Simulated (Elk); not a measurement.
Start from this file.

```cif
data_structure
_symmetry_space_group_name_H-M 'P 1'
_symmetry_Int_Tables_number 1
_cell_length_a 2.9152
_cell_length_b 2.9152
_cell_length_c 14.1919
_cell_angle_alpha 90.000
_cell_angle_beta 90.000
_cell_angle_gamma 120.000
_cell_volume 104.45
loop_
_atom_site_label
_atom_site_type_symbol
_atom_site_fract_x
_atom_site_fract_y
_atom_site_fract_z
_atom_site_occupancy
Ag1 Ag 0.00000 0.00000 0.00000 1
Au1 Au 0.66667 0.33333 0.83333 1
Ag2 Ag 0.66667 0.33333 0.33333 1
Au2 Au 0.33333 0.66667 0.16667 1
Ag3 Ag 0.33333 0.66667 0.66667 1
Au3 Au 0.00000 0.00000 0.50000 1
```

What would you see if this were drawn?

Answer. This is AgAu. The atoms follow space group R-3m (No. 166); the Bravais lattice is rhombohedral (trigonal R). Content of the cell: 3 Ag, 3 Au (Z = 3). Each Ag is bonded to six Ag and six Au in a cuboctahedral arrangement (2.92 Å to Ag, 2.90 Å to Au). Each Au has six Ag and six Au in a cuboctahedral arrangement (2.90 Å to Ag, 2.92 Å to Au). The bonds build a three-dimensional framework.

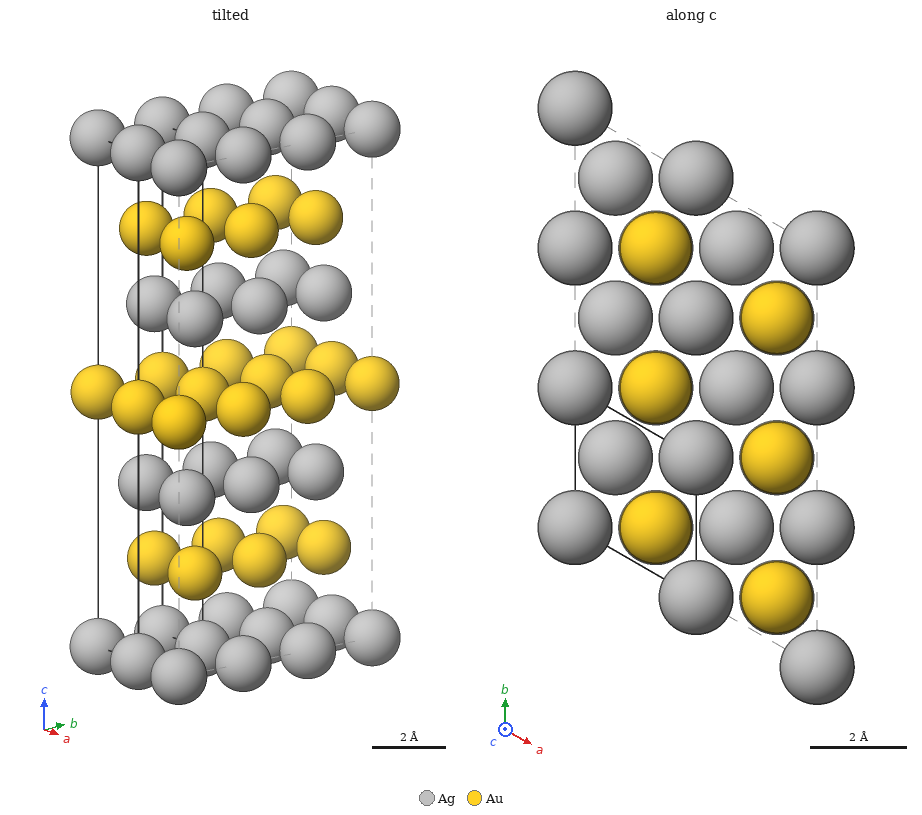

Spheres-only representation of a periodic structure, projected slightly off an axis and along the c axis. The solid frame is a single conventional unit cell within a 2×3×1 block. Colours: silver light grey, gold yellow.

Origin of the cell: a structure listed in the Materials Project. Earlier steps of the study may have refined or changed the cell and positions. It was the input of a calculation with Elk.

Cost: the Elk run behind this (2 atoms in its input) took 2.8 min of wall time on one thread (processor not recorded). The command was `OMP_NUM_THREADS=1 elk`.
